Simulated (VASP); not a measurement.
# Energy of MgTe along an even scaling of the cell

System: MgTe (2 atoms in the cell).
Method: Kohn-Sham DFT of a periodic cell, PBE, VASP PAW PBE potentials, recommended, no spin polarisation (VASP 6.6.1).

The 7 runs differ only in the geometry, by an even scaling of the cell at fixed fractional positions. The structure derives from a Materials Project entry.

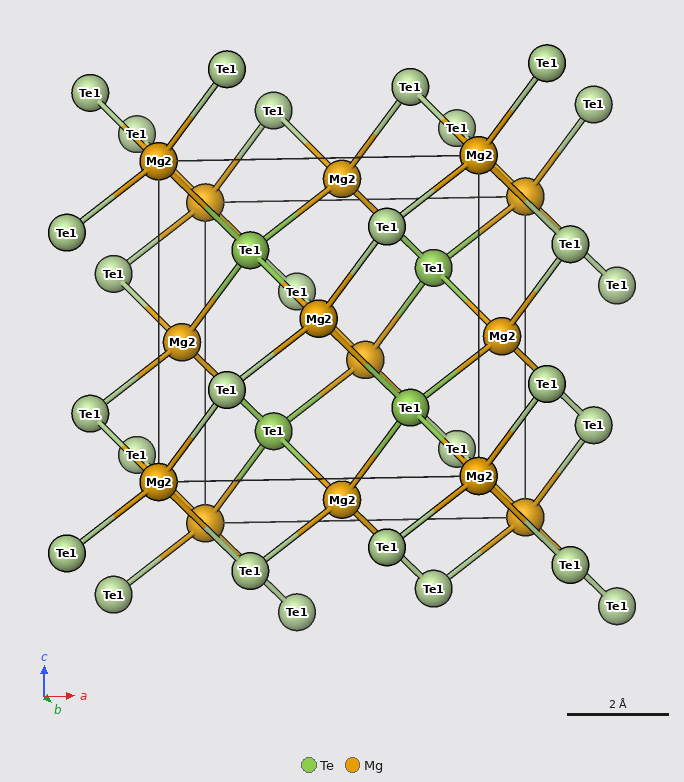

Figure 1. The structure of run 4 (ball-and-stick view of the cell 4 times as large as that of the calculation, set on its symmetry axes, seen at an oblique angle; neighbours outside the cell are drawn fainter; atoms are numbered from 1 in the order of the input).

**INCAR of run 4**
```
SYSTEM = MgTe
PREC = Accurate ; ENCUT = 520
EDIFF = 1E-7 ; ISMEAR = -1
SIGMA = 0.05 ; LREAL = .FALSE.
LASPH = .TRUE. ; NELM = 60
ALGO = Normal ; ISIF = 2
LWAVE = .FALSE. ; LCHARG = .FALSE.
GGA = PE ; NBANDS = 11
```

**KPOINTS of run 4**
```
Automatic mesh
0
G
  7 7 7
  0 0 0
```

**POSCAR of run 4**
```
MgTe
1.0
    0.0000000000      3.2319988239      3.2319988239
    3.2319988239      0.0000000000      3.2319988239
    3.2319988239      3.2319988239      0.0000000000
Te Mg
1 1
Direct
    0.2500000000      0.2500000000      0.2500000000
    0.0000000000      0.0000000000      0.0000000000
```

Command:
```bash
cat potpaw_PBE.64/Te/POTCAR potpaw_PBE.64/Mg/POTCAR > POTCAR
mpirun -np 1 vasp_std > vasp.out
```

Lattice vectors (Å) and fractional positions of run 4:
```
   0.000000    3.231999    3.231999
   3.231999    0.000000    3.231999
   3.231999    3.231999    0.000000
Te  0.250000  0.250000  0.250000
Mg  0.000000  0.000000  0.000000
```

Run 6 has the same physical settings and fractional positions; its lattice vectors (Å) are:
```
   0.000000    3.274530    3.274530
   3.274530    0.000000    3.274530
   3.274530    3.274530    0.000000
```

**Results, with one run withheld**

```csv
run,volume per atom (Å³),"free energy per atom, from the lowest run given (meV)",pressure (GPa),gap on the mesh (eV)
1,31.735,26.40,3.34,2.69
2,32.410,14.39,2.38,2.60
3,33.086,6.23,1.51,2.50
4,33.761,1.55,0.72,2.41
5,34.436,0.00,0.02,2.32
6,35.111,?,?,?
7,35.787,5.14,−1.20,2.16
```

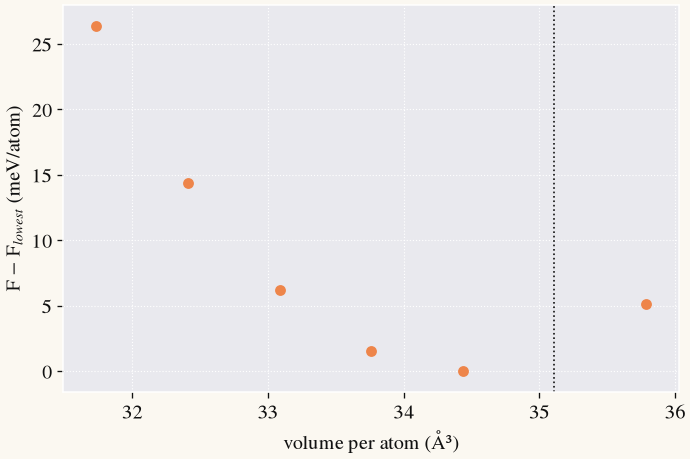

Figure 2. Free energy per atom of the runs given; the dotted line marks run 6.

Estimate the energy of run 6 from the others.

A cubic polynomial in V^(−2/3) (the Birch–Murnaghan form), fitted to the 6 runs given, misses them by under 0.01 meV per atom. With x = V^(−2/3) − 0.09624 Å⁻², it reads F = 3.0066 + 3343.6 x + 9.3163e+05 x² + 8.8126e+05 x³ (meV per atom). At run 6 it gives 1.29 meV per atom, and the run itself gives 1.29. The slope of the fit gives a pressure −dF/dV of −0.62 GPa there, and the run prints −0.62 GPa. The fit has its minimum at 34.456 Å³ per atom, where V d²F/dV² gives 34.2 GPa: the bulk modulus at this level, since symmetry fixes the shape and the positions. The gap on the mesh goes, without turning, from 2.69 eV in run 1 to 2.16 eV in run 7; run 6 has 2.24 eV. These are gaps of this functional on this mesh, which can miss the band edges; they aren't the measured gap.

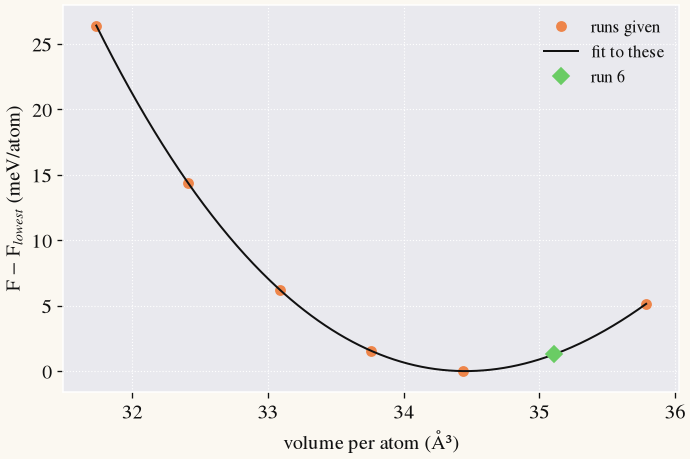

Figure 3. The fit and the withheld run.

**OSZICAR and lines of OUTCAR (run 6)**
```
N       E                     dE             d eps       ncg     rms          rms(c)
DAV:   1     0.231387935662E+02    0.23139E+02   -0.29702E+03   440   0.545E+02
DAV:   2    -0.499130441261E+01   -0.28130E+02   -0.27238E+02   543   0.778E+01
DAV:   3    -0.658197926839E+01   -0.15907E+01   -0.15890E+01   558   0.215E+01
DAV:   4    -0.660470418979E+01   -0.22725E-01   -0.22724E-01   529   0.301E+00
DAV:   5    -0.660521705621E+01   -0.51287E-03   -0.51287E-03   538   0.425E-01    0.278E+00
DAV:   6    -0.642247799065E+01    0.18274E+00   -0.33845E-01   467   0.194E+00    0.179E+00
DAV:   7    -0.639725349921E+01    0.25224E-01   -0.20457E-01   523   0.162E+00    0.931E-01
DAV:   8    -0.640102438557E+01   -0.37709E-02   -0.12382E-02   479   0.524E-01    0.192E-01
DAV:   9    -0.640088451253E+01    0.13987E-03   -0.54927E-04   503   0.112E-01    0.803E-02
DAV:  10    -0.640105007759E+01   -0.16557E-03   -0.34001E-04   485   0.841E-02    0.452E-02
DAV:  11    -0.640103845118E+01    0.11626E-04   -0.36069E-05   526   0.214E-02    0.803E-03
DAV:  12    -0.640104058683E+01   -0.21357E-05   -0.76882E-06   491   0.115E-02    0.698E-03
DAV:  13    -0.640104077205E+01   -0.18521E-06   -0.87180E-07   527   0.402E-03    0.220E-03
DAV:  14    -0.640104074775E+01    0.24291E-07   -0.47607E-08   503   0.113E-03
   1 F= -.64010407E+01 E0= -.64010407E+01  d E =-.311906E-10
[... from OUTCAR:]
  free energy    TOTEN  =        -6.40104075 eV
  energy without entropy =       -6.40104075  energy(sigma->0) =       -6.40104075
 E-fermi :   2.6609     XC(G=0):  -7.6966     alpha+bet : -7.5395
  free  energy   TOTEN  =        -6.4010407478 eV
  energy  without entropy=       -6.4010407477  energy(sigma->0) =       -6.40104075
```

Wall times with 2 atoms in the input: PBE single point, 13 s; PBE equation of state (6 runs), 15 to 18 s each. They ran on one MPI rank of Intel Xeon Platinum 8488C (Sapphire Rapids). Each time covers all that its run computed. The hosts were shared, so the times are rough.
